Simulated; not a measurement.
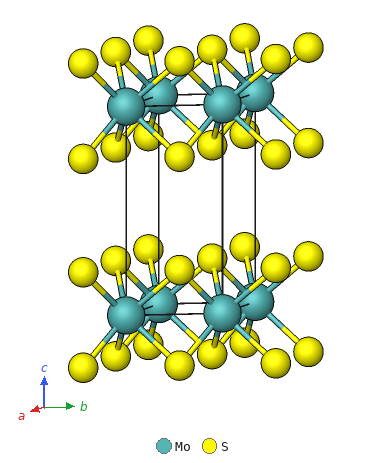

Ball-and-stick representation of a periodic structure, projected slightly off an axis. The lines enclose the simulation cell; boundary atoms appear with their images. Bonded atoms from the next cells complete the picture.

The input:
```yaml
crystal:
  lattice:
    - [3.1710519965, 0.0, 0.0]
    - [-1.5855259982, 2.7462115857, 0.0]
    - [0.0, 0.0, 6.809688909]
  atoms:
    - { symbol: Mo, position: [0.0, 0.0, 0.0] }
    - { symbol: S, position: [0.3333333333, 0.6666666667, 0.2285702679] }
    - { symbol: S, position: [0.3333333333, 0.6666666667, 0.7714297321] }
kpoints:
  mp_grid: { grid: [6, 6, 2] }
hamiltonian:
  xc: pbe
scf:
  occupations: { method: fixed }
gw:
  n_empty_bands: 223
  ecut_chi: 140
  qp_bands: [v2, c2]
  qp_kpoints: band_edges
  screening: { model: contour_deformation }
```
Run as:
```sh
dft run input.yaml --threads 2 --pin off --max-ram 3686MiB --backend cpu --events-out ev --progress --plain --runs-dir out
```

The numbers come from an electronic-structure code, G0W0 on PBE, plane waves, PAW, using cutoff 420 eV, a 6×6×2 k-point grid, no spin polarisation.

**What does the calculation say: metal or gapped?**

A semiconductor with a GW gap of 1.71 eV on the k-mesh; by the Kohn–Sham levels that the GW step starts from, with a gap of 1.27 eV, indirect; the smallest direct gap is 1.68 eV.

The model was built from a structure listed in the Materials Project. Earlier steps of the study may have refined or changed the cell and positions. It went into a calculation with the program.

Run time: the run behind this (3 atoms in its input) took 2.2 min of wall time on 2 threads of Arm Neoverse V2, with a peak memory of 0.6 GiB. The host was shared, so the time is rough. The program was a development build.
